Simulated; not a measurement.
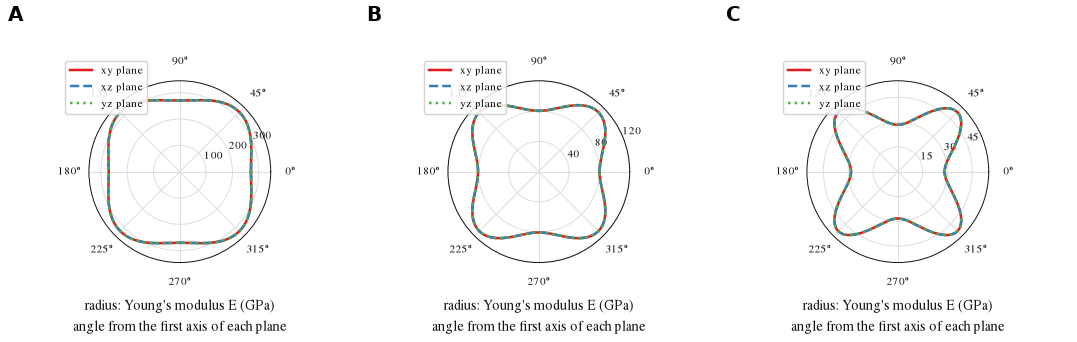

Each panel shows the Young's modulus as a function of direction in the xy, xz and yz planes for one of these solids: BeTe, F-43m (No. 216), 21.3 Å³/atom; CdS, F-43m (No. 216), 24.8 Å³/atom; MgO, Fm-3m (No. 225), 9.2 Å³/atom.

Computed with an electronic-structure code: all-electron LAPW DFT, no spin polarisation; elastic constants in Voigt order on the axes of the given cell. Level: PBEsol.

Match the panels to the solids.

A is MgO (E along x, y, z: 270, 270, 270 GPa); B is BeTe (E along x, y, z: 80.5, 80.5, 80.5 GPa); C is CdS (E along x, y, z: 28.3, 28.3, 28.3 GPa).

Run times: 3 timed runs behind this (PBEsol elastic-constant) needed 22 s to 2.3 min of wall time each, on one thread of various Arm Neoverse and Intel Xeon processors. Shared hosts; development build.
